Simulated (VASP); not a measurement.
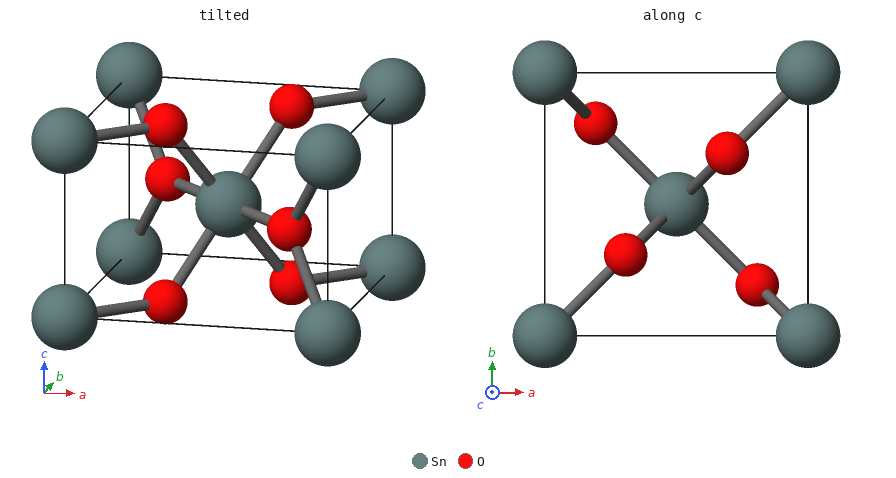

SnO₂, rutile, space group P4₂/mnm (No. 136), a = 4.738 Å, b = 4.738 Å, c = 3.187 Å, α = 90.00°, β = 90.00°, γ = 90.00°. Figure: ball-and-stick view slightly off an axis and along the c axis. Atoms at the boundary of the conventional unit cell (the box) are drawn once for each face, edge or corner they touch. This one geometry was run with seven functionals. The cell is a structure as deposited in the Crystallography Open Database.

Alike in all runs: VASP 6.6.1; cutoff 520 eV; k mesh 6 × 6 × 8 on the run's cell of 6 atoms; occupations fermi-dirac, width 0.05 eV; no spin polarisation; no spin-orbit coupling. LDA runs use LDA potentials, the others PBE ones.

```tsv
level	pressure (GPa)	gap (eV)
SCAN	3.5	1.88
MS2	?	?
LDA	0.3	1.17
LAK	8.2	2.40
TPSS	10.4	1.42
revTPSS	10.6	1.40
r2SCAN	4.5	1.99
```

What does MS2 give?

Pressure 4.2 GPa; gap 1.64 eV. That is between SCAN and r2SCAN in pressure.

Order the levels by the equilibrium volume that these pressures point to, smallest first.

LDA (0.3 GPa), SCAN (3.5 GPa), MS2 (4.2 GPa), r2SCAN (4.5 GPa), LAK (8.2 GPa), TPSS (10.4 GPa), revTPSS (10.6 GPa). A higher pressure at one volume points to a larger equilibrium volume, as long as the bulk moduli are alike; rows a few tenths of a GPa apart can't be told apart.

Gaps are the least found on the k-mesh or band path.

Caveat: rows whose functional differs from that of their potentials carry a shift in pressure and volume, which can reorder them.

Wall time of the runs with 6 atoms in the input: LDA band structure, 3.1 min; revTPSS band structure, 7 min; MS2 band structure, 7.5 min; TPSS band structure, 8.7 min; r2SCAN band structure, 9.9 min; SCAN band structure, 15 min; LAK band structure, 25 min. They ran on one MPI rank of various AMD EPYC and Intel Xeon processors. Launch command: `mpirun -np 1 vasp_std > vasp.out`. Each time covers all that its run computed. The hosts were shared with other jobs.
